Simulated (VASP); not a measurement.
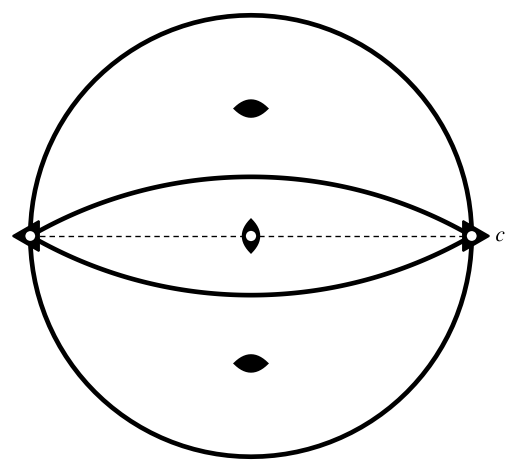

Stereographic projection: heavy lines are mirror planes (a heavy rim: a mirror in the plane of the page); lens, triangle, square and hexagon are 2-, 3-, 4- and 6-fold axes, a lens in an open square is −4, a triangle in an open hexagon −6; thin dashed diameters join the ends of axes that lie in the page; a small open circle marks inversion. The a axis points at the viewer. Computed from the symmetry operations of a computed or model structure of composition CdBr2.

Name the crystal class.

-3m (D3d), order 12, trigonal system: one threefold axis, three twofold axes, three mirror planes, an inversion centre.

Which physical properties does it allow?

It is centrosymmetric, so neither piezoelectric nor pyroelectric; it is not chiral.

Time and hardware: the PBE single point behind this (3 atoms in its input) took 6.4 min on one MPI rank of AMD EPYC 7R13 (Zen 3). Launch command: `mpirun -np 1 vasp_std > vasp.out`. The host was shared with other jobs.
